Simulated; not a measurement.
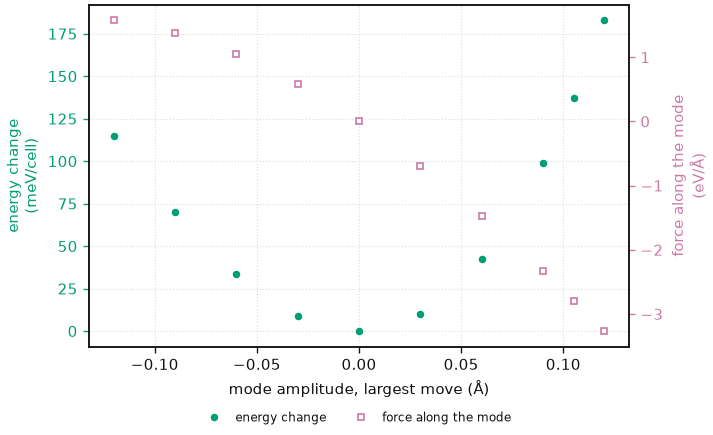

The figure shows the energy change and force along the mode against mode amplitude for ZrO₂, space group P4_2/nmc (No. 137).

Starting cell:
```yaml
crystal:
  lattice:
    - [3.62107, 0.00000, 0.00000]
    - [0.00000, 3.62107, 0.00000]
    - [0.00000, 0.00000, 5.28246]
  atoms:
    - { symbol: Zr, position: [0.00000, 0.00000, 0.00000] }
    - { symbol: Zr, position: [0.50000, 0.50000, 0.50000] }
    - { symbol: O, position: [0.00000, 0.50000, 0.19279] }
    - { symbol: O, position: [0.00000, 0.50000, 0.69279] }
    - { symbol: O, position: [0.50000, 0.00000, 0.30721] }
    - { symbol: O, position: [0.50000, 0.00000, 0.80721] }
```

Displacement pattern for amplitude 1 (x, y, z for each atom, in the order of the cell):
```csv
atom,x,y,z
Zr1,0.00,0.00,0.00
Zr2,0.00,0.00,0.00
O3,0.00,0.00,-1.00
O4,0.00,0.00,-1.00
O5,0.00,0.00,1.00
O6,0.00,0.00,1.00
```

How it was computed, with an electronic-structure code: a normal mode of the cell frozen into a crystal at growing amplitude, by plane-wave density functional theory with PAW datasets, free energies less that of the undisturbed cell; scalar-relativistic. Level: PBE, no spin polarisation.

- wave cutoff: 420 eV
- k mesh: 6×6×4
- occupations: Gaussian
- smearing width: 0.05 eV
- k shift: (0, 0, 0) (mesh steps)
- start: relaxed

Is the given structure stable along this path?

Answer. Yes: the energy rises on both sides of the starting structure, which is therefore a minimum along this path.

Read off the course of the force along the mode.

Answer. It falls from 1.57 eV/Å at mode amplitude −0.120 Å to −3.27 eV/Å at 0.120 Å, and changes sign near 0.000 Å.

The computed values:

| mode amplitude, largest move (Å) | energy change (meV/cell) | force along the mode (eV/Å) |
| --- | --- | --- |
| −0.120 | 115.0 | 1.57 |
| −0.090 | 70.4 | 1.38 |
| −0.060 | 33.7 | 1.04 |
| −0.030 | 9.0 | 0.58 |
| 0.000 | 0.0 | 0.00 |
| 0.030 | 10.0 | −0.69 |
| 0.060 | 42.2 | −1.47 |
| 0.090 | 99.0 | −2.33 |
| 0.105 | 137.5 | −2.79 |
| 0.120 | 182.9 | −3.27 |

Time and hardware: 10 of the runs behind this (PBE single point; inputs of 6 atoms) took 1.1 to 1.5 s of wall time each (median 1.1 s), on 2 threads of Intel Xeon Platinum 8488C (Sapphire Rapids). Launch command: `dft run input.yaml --threads 2 --pin off --max-ram 5120MiB --backend cpu --events-out ev --progress --plain --runs-dir out`. The hosts were shared with other jobs. The program was a development build.
